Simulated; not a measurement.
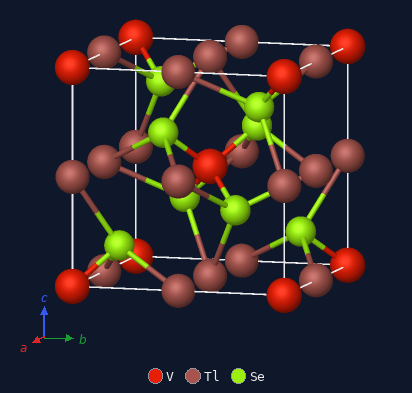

We look at a ball-and-stick model of the crystal slightly off an axis. One conventional unit cell is framed, with atoms on its boundary repeated.

Cell constants: a = 7.73 Å, b = 7.73 Å, c = 7.73 Å, α = 90.00°, β = 90.00°, γ = 90.00°.

The composition is Tl3VSe4.

Question: To which lattice type does it belong?

Answer: Body-centred cubic.

Question: Which space group does it belong to?

Answer: I-43m (No. 217), with V on 2a, Tl on 6b and Se on 8c.

Question: What lies around Se?

Answer: Three Tl and one V (about 3.2 Å to Tl, 2.3 Å to V).

Question: Describe the bonded network.

Answer: The bonds build a three-dimensional framework.

Provenance: a structure listed in the Materials Project. The structure drawn was relaxed with DFT, r2SCAN+rVV10, plane waves, PAW.

Run time: the r2SCAN+rVV10 relaxation behind this (8 atoms in its input) took 36 s (wall time) on 4 threads of Arm Neoverse V1, with a peak memory of 1.5 GiB. The host was shared, so the time is rough. The program was a development build.
